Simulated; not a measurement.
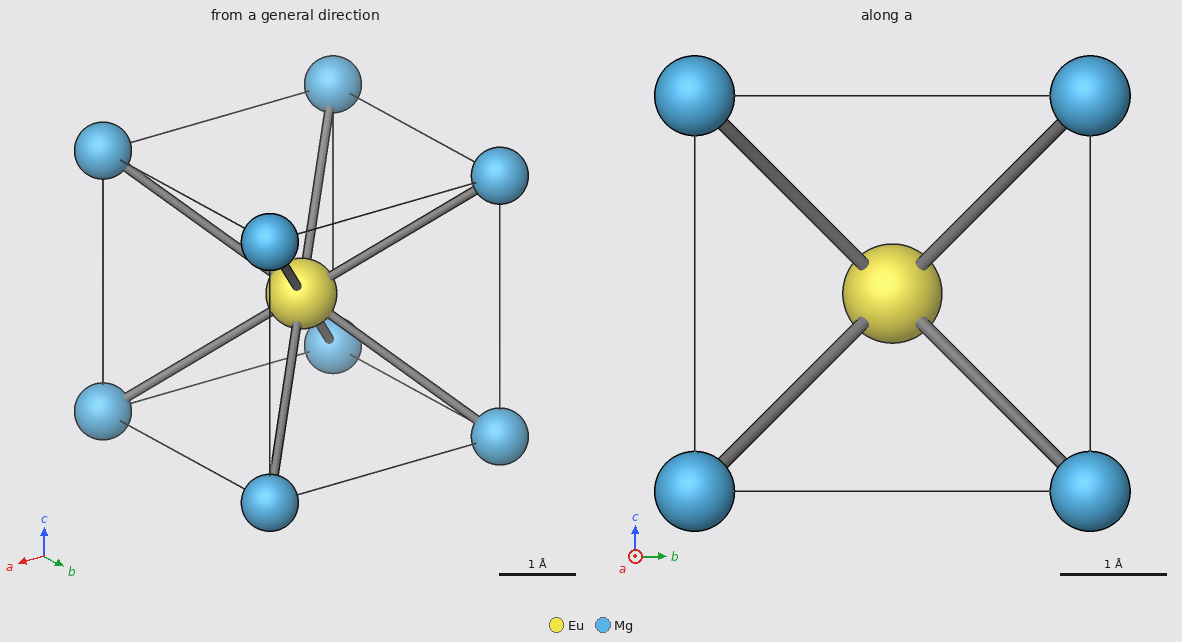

This ball-and-stick model is shown from a general direction and along the a axis. One conventional unit cell is framed, with atoms on its boundary repeated.

A stick is drawn for Eu–Mg up to 3.64 Å (cut-off distances).

**Determine the stoichiometry.**

EuMg. The cell holds 1 Eu, 1 Mg, counting shared atoms by their share.

**What kind of lattice is this?**

Primitive cubic.

**What is the Hermann-Mauguin symbol of the space group?**

Pm-3m (No. 221), with Eu on 1b and Mg on 1a.

**Name the structure type.**

Caesium chloride (CsCl, B2) type.

**How many neighbours does Eu have, and of what kind?**

Eight Mg in a cubic arrangement at about 3.2 Å.

**How do the bonded atoms link up through the crystal?**

The bonds build a three-dimensional framework.

The initial geometry was a structure listed in the Materials Project. The cell was then strained or its atoms displaced on purpose. An electronic-structure calculation with the program was run on it.

Timing: the run behind this (2 atoms in its input) took 3 s on one thread of Arm Neoverse V1, with a peak memory of 0.32 GiB. The host was shared, so the time is rough. The program was a development build.
